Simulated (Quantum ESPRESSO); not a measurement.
# Run report: NaTiO$_{2}$, projected density-of-states run (part 3 of 3)

NaTiO$_{2}$ (4 atoms in the cell); Kohn-Sham DFT of a periodic cell, PBEsol, DFT+U, GBRV 1.5 PBEsol, no spin polarisation (Quantum ESPRESSO 7.5); cutoff 612.26 eV, 8×8×8 k-mesh, fermi-dirac of 0.05 eV. The structure derives from a Materials Project entry.

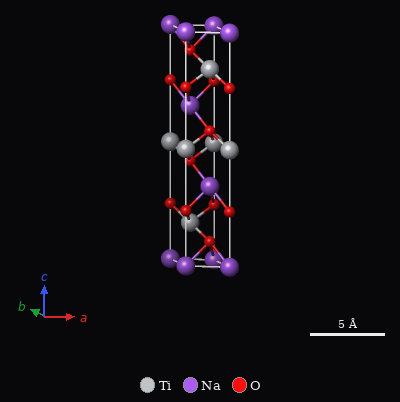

Figure 1. The structure (ball-and-stick view of the cell 3 times as large as that of the calculation, set on its symmetry axes, seen slightly off an axis). An atom can appear more than once, as a periodic image.

## The program's output, continued
```
          k = 0.0000 1.2167 0.0000 (  1459 PWs)   bands (ev):

   -47.2279 -40.5099 -23.6846 -23.5063 -23.4869 -12.6853 -12.6597 -12.5687
    -8.1282  -7.5923   4.6949   5.3343   6.0810   6.1602   7.3463   7.4776
    11.8512  12.9715  13.1642  13.9708  15.1472  17.0272  18.1150  20.9051
    22.7357  24.7655  26.1750

          k = 0.0000 1.0139 0.0327 (  1470 PWs)   bands (ev):

   -47.2055 -40.5014 -23.8533 -23.5217 -23.4636 -12.7790 -12.6169 -12.5869
    -7.8776  -7.4983   4.3616   5.0820   6.0784   6.1767   7.1431   7.1496
    11.5518  13.3678  13.3747  14.6131  15.2793  17.6233  18.9851  20.3726
    22.9745  24.0363  24.6377

          k = 0.0000 0.8112 0.0653 (  1455 PWs)   bands (ev):

   -47.1959 -40.4979 -23.9221 -23.5361 -23.4459 -12.8173 -12.5989 -12.5943
    -7.8219  -7.4096   4.0385   5.2613   6.1155   6.1484   6.8450   7.1135
    11.4647  13.5218  13.5300  15.2058  15.3523  17.4793  19.1850  20.1142
    22.2821  23.7803  25.2338

          k =-0.1756-0.1014 0.2614 (  1456 PWs)   bands (ev):

   -47.2498 -40.5184 -23.5497 -23.5105 -23.4521 -12.7083 -12.5846 -12.5504
    -8.4460  -7.6116   4.6964   5.4708   6.0568   7.0028   7.3710   7.6904
    12.1721  12.4832  12.9117  14.4001  15.0967  15.4629  17.4618  19.6458
    24.0121  26.1849  26.8590

          k =-0.1756 1.3181 0.0327 (  1457 PWs)   bands (ev):

   -47.2344 -40.5124 -23.6254 -23.5215 -23.4831 -12.6770 -12.6497 -12.5676
    -8.1828  -7.6391   4.8520   5.2429   6.0313   6.5552   7.2493   7.4394
    12.2298  12.4517  13.1899  14.1499  14.9925  16.6127  18.0232  20.7275
    22.7731  25.1243  26.2276

          k =-0.1756 1.1153 0.0653 (  1451 PWs)   bands (ev):

   -47.2123 -40.5039 -23.7777 -23.5400 -23.4751 -12.7354 -12.6327 -12.5949
    -7.8732  -7.6065   4.6740   5.0946   6.0312   6.2175   6.8351   7.3712
    11.9681  12.7521  13.4897  14.4471  15.0579  17.5269  18.9629  21.0260
    22.4062  24.3441  24.7381

          k =-0.1756 0.9126 0.0980 (  1465 PWs)   bands (ev):

   -47.1963 -40.4979 -23.8821 -23.5770 -23.4463 -12.7934 -12.6181 -12.5992
    -7.7784  -7.4528   4.2709   5.1097   6.0472   6.2946   6.6953   7.0140
    11.7522  13.2000  13.5263  15.1010  15.1879  17.7495  19.5944  20.2588
    22.5062  23.5623  24.8168

          k = 1.0537 0.6084-0.1960 (  1460 PWs)   bands (ev):

   -47.2279 -40.5099 -23.6847 -23.5064 -23.4869 -12.6867 -12.6593 -12.5686
    -8.0672  -7.6570   4.8039   5.2017   6.1749   6.1785   7.3226   7.3912
    11.8380  12.9627  13.0803  14.2499  15.1647  16.5869  18.4527  21.2559
    21.9551  24.7928  26.2478

          k = 1.0537 0.4056-0.1634 (  1451 PWs)   bands (ev):

   -47.2123 -40.5038 -23.7777 -23.5400 -23.4751 -12.7350 -12.6327 -12.5950
    -7.8520  -7.6290   4.6640   5.0815   6.0357   6.2758   6.8115   7.3643
    11.9598  12.7230  13.4852  14.5512  15.0367  17.3237  19.1658  21.0621
    22.1994  24.1829  24.9666

          k = 1.0537 0.2028-0.1307 (  1468 PWs)   bands (ev):

   -47.1966 -40.4978 -23.8265 -23.6337 -23.4465 -12.7610 -12.6509 -12.5996
    -7.6232  -7.6094   4.8020   4.8530   5.9744   6.2113   6.3642   7.1089
    12.3673  12.5971  13.5242  15.0490  15.0557  17.9598  20.1623  20.4252
    21.9406  24.1666  24.1934

          k = 0.8781 0.5070-0.1307 (  1465 PWs)   bands (ev):

   -47.2055 -40.5013 -23.8534 -23.5217 -23.4637 -12.7778 -12.6169 -12.5868
    -7.8748  -7.5024   4.2861   5.0839   6.1817   6.1821   7.1424   7.1661
    11.4865  13.3509  13.3658  14.7259  15.2879  17.2117  19.3381  20.4713
    22.6995  23.6920  25.1595

          k = 0.0000-0.0000 0.2940 (  1432 PWs)   bands (ev):

   -47.2588 -40.5219 -23.5667 -23.4377 -23.4377 -12.7306 -12.5428 -12.5428
    -8.5674  -7.6270   4.6289   5.9898   5.9898   6.4692   7.8876   7.8876
    12.2542  12.2542  12.8595  14.9192  15.0912  15.0912  16.5443  18.9774
    25.3584  26.5581  26.5581

          k = 0.0000 1.4195 0.0653 (  1446 PWs)   bands (ev):

   -47.2499 -40.5184 -23.5496 -23.5105 -23.4521 -12.7117 -12.5846 -12.5504
    -8.4091  -7.6487   4.8505   5.3657   6.0561   7.0333   7.2458   7.6887
    12.1552  12.4929  12.9419  14.2497  15.0955  16.1483  16.8837  19.6678
    24.1149  26.1645  26.8833

          k = 0.0000 1.2167 0.0980 (  1452 PWs)   bands (ev):

   -47.2279 -40.5099 -23.6847 -23.5063 -23.4869 -12.6855 -12.6609 -12.5686
    -8.0854  -7.6368   4.7264   5.2710   6.1715   6.1855   7.3314   7.4010
    11.8216  12.9673  13.1268  14.0505  15.1584  17.0724  18.0207  21.2492
    22.2221  25.1853  25.6502

          k = 1.2293 0.7098-0.1634 (  1444 PWs)   bands (ev):

   -47.2499 -40.5184 -23.5496 -23.5105 -23.4521 -12.7129 -12.5844 -12.5504
    -8.3925  -7.6660   4.9461   5.2949   6.0623   6.9712   7.2645   7.6804
    12.1610  12.4884  12.9301  14.3386  15.1021  16.1112  16.8585  19.6740
    23.9966  26.2899  26.8173

          k = 1.2293 0.5070-0.1307 (  1456 PWs)   bands (ev):

   -47.2344 -40.5124 -23.6255 -23.5215 -23.4831 -12.6786 -12.6494 -12.5676
    -8.1575  -7.6646   4.8943   5.2039   6.0471   6.5962   7.2401   7.3767
    12.2191  12.4417  13.1994  14.1115  15.0050  16.9458  17.6725  20.8783
    22.6417  25.6052  25.6110

          k = 0.0000 0.0000-0.3921 (  1426 PWs)   bands (ev):

   -47.2589 -40.5219 -23.5666 -23.4377 -23.4377 -12.7345 -12.5428 -12.5428
    -8.5239  -7.6717   4.8059   5.9962   5.9962   6.2322   7.8766   7.8766
    12.2561  12.2561  12.8564  15.0982  15.0982  15.4628  16.0618  18.9231
    25.3521  26.4968  26.4968

     the Fermi energy is    12.0363 ev

!    total energy              =    -278.95815618 Ry
     estimated scf accuracy    <          6.8E-10 Ry
     smearing contrib. (-TS)   =      -0.00130786 Ry
     internal energy E=F+TS    =    -278.95684832 Ry

     The total energy is F=E-TS. E is the sum of the following terms:
     one-electron contribution =    -114.94383337 Ry
     hartree contribution      =      73.13343864 Ry
     xc contribution           =     -46.59243286 Ry
     ewald contribution        =    -190.80328428 Ry
     Hubbard energy            =       0.24926357 Ry

     convergence has been achieved in  13 iterations

     negative rho (up, down):  7.657E-04 0.000E+00

     Forces acting on atoms (cartesian axes, Ry/au):

     atom    1 type  1   force =    -0.00000000    0.00000000    0.00000000
     atom    2 type  2   force =     0.00000000   -0.00000000   -0.00000000
     atom    3 type  3   force =    -0.00000000    0.00000000    0.00232255
     atom    4 type  3   force =     0.00000000   -0.00000000   -0.00232255

     Total force =     0.003285     Total SCF correction =     0.000059

     Computing stress (Cartesian axis) and pressure

     negative rho (up, down):  7.657E-04 0.000E+00
          total   stress  (Ry/bohr**3)                   (kbar)     P=       -4.78
  -0.00015789  -0.00000000   0.00000000          -23.23       -0.00        0.00
   0.00000000  -0.00015789   0.00000000            0.00      -23.23        0.00
  -0.00000000   0.00000000   0.00021832           -0.00        0.00       32.12

=------------------------------------------------------------------------------=
   JOB DONE.
=------------------------------------------------------------------------------=
```

## File projwfc.out
```
This program is part of the open-source Quantum ESPRESSO suite
     for quantum simulation of materials; please cite
         "P. Giannozzi et al., J. Phys.:Condens. Matter 21 395502 (2009);
         "P. Giannozzi et al., J. Phys.:Condens. Matter 29 465901 (2017);
         "P. Giannozzi et al., J. Chem. Phys. 152 154105 (2020);
          URL
     in publications or presentations arising from this work. More details at

     ./tmp/pwscf.save/

     IMPORTANT: XC functional enforced from input :
     Exchange-correlation= PBESOL
                           (   1   4  10   8   0   0   0)
     Any further DFT definition will be discarded
     Please, verify this is what you really want

     G-vector sticks info
     --------------------
     sticks:   dense  smooth     PW     G-vecs:    dense   smooth      PW
     Sum        1691     841    287                33025    11647    2347

     Using Slab Decomposition

     Check: negative core charge=   -0.000010

     negative rho (up, down):  7.657E-04 0.000E+00

     Optimized tetrahedron method (read from file)
     [opt_tetra]  Optimized tetrahedron method is used.

     Calling projwave ....
     Subspace diagonalization in iterative solution of the eigenvalue problem:
     a serial algorithm will be used

  Problem Sizes
  natomwfc =           23
  nbnd     =           27
  nkstot   =          189
  npwx     =         1481
  nkb      =           57

     Atomic states used for projection
     (read from pseudopotential files):

     state #   1: atom   1 (Ti ), wfc  1 (l=0 m= 1)
     state #   2: atom   1 (Ti ), wfc  2 (l=1 m= 1)
     state #   3: atom   1 (Ti ), wfc  2 (l=1 m= 2)
     state #   4: atom   1 (Ti ), wfc  2 (l=1 m= 3)
     state #   5: atom   1 (Ti ), wfc  3 (l=0 m= 1)
     state #   6: atom   1 (Ti ), wfc  4 (l=2 m= 1)
     state #   7: atom   1 (Ti ), wfc  4 (l=2 m= 2)
     state #   8: atom   1 (Ti ), wfc  4 (l=2 m= 3)
     state #   9: atom   1 (Ti ), wfc  4 (l=2 m= 4)
     state #  10: atom   1 (Ti ), wfc  4 (l=2 m= 5)
     state #  11: atom   2 (Na ), wfc  1 (l=0 m= 1)
     state #  12: atom   2 (Na ), wfc  2 (l=1 m= 1)
     state #  13: atom   2 (Na ), wfc  2 (l=1 m= 2)
     state #  14: atom   2 (Na ), wfc  2 (l=1 m= 3)
     state #  15: atom   2 (Na ), wfc  3 (l=0 m= 1)
     state #  16: atom   3 (O  ), wfc  1 (l=0 m= 1)
     state #  17: atom   3 (O  ), wfc  2 (l=1 m= 1)
     state #  18: atom   3 (O  ), wfc  2 (l=1 m= 2)
     state #  19: atom   3 (O  ), wfc  2 (l=1 m= 3)
     state #  20: atom   4 (O  ), wfc  1 (l=0 m= 1)
     state #  21: atom   4 (O  ), wfc  2 (l=1 m= 1)
     state #  22: atom   4 (O  ), wfc  2 (l=1 m= 2)
     state #  23: atom   4 (O  ), wfc  2 (l=1 m= 3)

[... projections at each k point ...]
Lowdin Charges:

     Atom #   1: total charge =  10.5904, s =  2.4259,
     Atom #   1: total charge =  10.5904, p =  5.9929, pz=  1.9978, px=  1.9976, py=  1.9976,
     Atom #   1: total charge =  10.5904, d =  2.1717, dz2=  0.4698, dxz=  0.4523, dyz=  0.4523, dx2-y2=  0.3986, dxy=  0.3986,
     Atom #   2: total charge =   8.2886, s =  2.2932,
     Atom #   2: total charge =   8.2886, p =  5.9954, pz=  1.9989, px=  1.9982, py=  1.9982,
     Atom #   2: total charge =   8.2886, d =  0.0000, dz2=  0.0000, dxz=  0.0000, dyz=  0.0000, dx2-y2=  0.0000, dxy=  0.0000,
     Atom #   3: total charge =   6.9683, s =  1.8128,
     Atom #   3: total charge =   6.9683, p =  5.1555, pz=  1.7340, px=  1.7108, py=  1.7108,
     Atom #   3: total charge =   6.9683, d =  0.0000, dz2=  0.0000, dxz=  0.0000, dyz=  0.0000, dx2-y2=  0.0000, dxy=  0.0000,
     Atom #   4: total charge =   6.9683, s =  1.8128,
     Atom #   4: total charge =   6.9683, p =  5.1555, pz=  1.7340, px=  1.7108, py=  1.7108,
     Atom #   4: total charge =   6.9683, d =  0.0000, dz2=  0.0000, dxz=  0.0000, dyz=  0.0000, dx2-y2=  0.0000, dxy=  0.0000,
     Spilling Parameter:   0.0056

=------------------------------------------------------------------------------=
   JOB DONE.
=------------------------------------------------------------------------------=
```

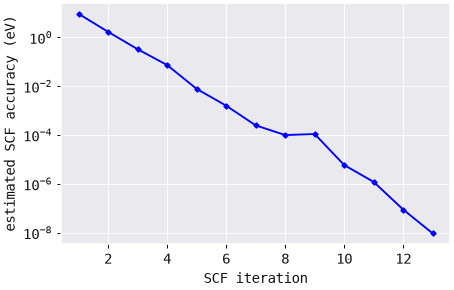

Figure 2. Convergence of the self-consistent field: estimated SCF accuracy against the iteration. The field takes 13 iterations in all.

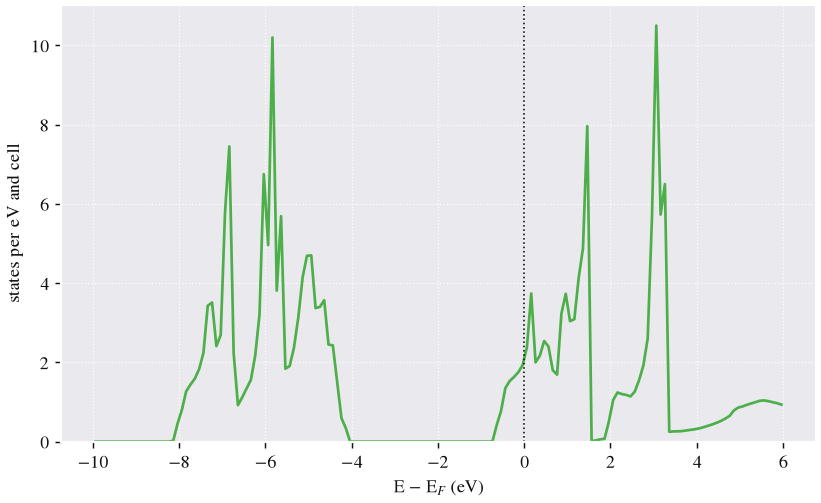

Figure 3. Density of states from the levels on the mesh of the run, whose fine structure reflects that mesh, with energies from the Fermi level of the run. At the top of the window the curve may fall because the computed bands end.

The run was set up as follows.

## Input
```
&CONTROL
  calculation = 'scf'
  prefix = 'pwscf'
  outdir = './tmp'
  pseudo_dir = './pseudo'
  tprnfor = .true.
  tstress = .true.
  disk_io = 'low'
/
&SYSTEM
  ibrav = 0
  celldm(1) = 8
  nat = 4
  ntyp = 3
  ecutwfc = 45
  ecutrho = 360
  nbnd = 27
  occupations = 'smearing'
  smearing = 'fd'
  degauss = 0.00367493
/
&ELECTRONS
  conv_thr = 8d-10
  electron_maxstep = 120
  mixing_beta = 0.3
/
ATOMIC_SPECIES
Ti    47.8670 ti_pbesol_v1.4.uspp.F.UPF
Na    22.9898 na_pbesol_v1.5.uspp.F.UPF
O     15.9990 o_pbesol_v1.2.uspp.F.UPF
CELL_PARAMETERS alat
  0.3558806527754   0.2054677906754   1.2753396637647
 -0.3558806527754   0.2054677906754   1.2753396637647
  0.0000000000000  -0.4109355813508   1.2753396637647
ATOMIC_POSITIONS crystal
Ti     0.5000000000    0.5000000000    0.5000000000
Na     0.0000000000    0.0000000000    0.0000000000
O      0.2361963900    0.2361963900    0.2361963900
O      0.7638036100    0.7638036100    0.7638036100
K_POINTS automatic
8 8 8 0 0 0
HUBBARD {ortho-atomic}
U Ti-3d 4.0
```

## File nscf.in
```
&CONTROL
  calculation = 'nscf'
  prefix = 'pwscf'
  outdir = './tmp'
  pseudo_dir = './pseudo'
  disk_io = 'low'
/
&SYSTEM
  ibrav = 0
  celldm(1) = 8
  nat = 4
  ntyp = 3
  ecutwfc = 45
  ecutrho = 360
  nbnd = 27
  occupations = 'tetrahedra_opt'
/
&ELECTRONS
  conv_thr = 1d-08
  electron_maxstep = 120
  mixing_beta = 0.3
  startingwfc = 'random'
/
ATOMIC_SPECIES
Ti    47.8670 ti_pbesol_v1.4.uspp.F.UPF
Na    22.9898 na_pbesol_v1.5.uspp.F.UPF
O     15.9990 o_pbesol_v1.2.uspp.F.UPF
CELL_PARAMETERS alat
  0.3558806527754   0.2054677906754   1.2753396637647
 -0.3558806527754   0.2054677906754   1.2753396637647
  0.0000000000000  -0.4109355813508   1.2753396637647
ATOMIC_POSITIONS crystal
Ti     0.5000000000    0.5000000000    0.5000000000
Na     0.0000000000    0.0000000000    0.0000000000
O      0.2361963900    0.2361963900    0.2361963900
O      0.7638036100    0.7638036100    0.7638036100
K_POINTS automatic
12 12 12 0 0 0
HUBBARD {ortho-atomic}
U Ti-3d 4.0
```

## File projwfc.in
```
&PROJWFC
  prefix = 'pwscf'
  outdir = './tmp'
  filpdos = 'p'
  Emin = -3
  Emax = 22
  DeltaE = 0.05
/
```

Run as:
```bash
OMP_NUM_THREADS=1 mpirun -n 2 pw.x -nk 2 -in pw.in > pw.out
OMP_NUM_THREADS=1 mpirun -n 2 pw.x -nk 2 -in nscf.in > nscf.out
OMP_NUM_THREADS=1 mpirun -n 1 projwfc.x -in projwfc.in > projwfc.out
```

## Key numbers

| quantity | value |
| --- | --- |
| outcome | converged |
| space group (tolerance 0.01 Å) | R-3m (166) |
| electrons treated | 33 |
| free energy | −3795.4191 eV |
| Fermi energy | 12.036 eV |
| gap on the k-point mesh | none (metallic) |
| pressure | −0.48 GPa |
| largest force (length of the vector) | 0.060 eV/Å |
| hardware | 2 threads of Arm Neoverse V2, 24 GiB of memory available, shared host |
| wall time | 2.7 min (CPU time 5.4 min) |
| peak memory | 0.34 GiB |

## Notes

Notes on the run: negative rho. The cell holds an odd number of electrons but the run has no spin polarisation.
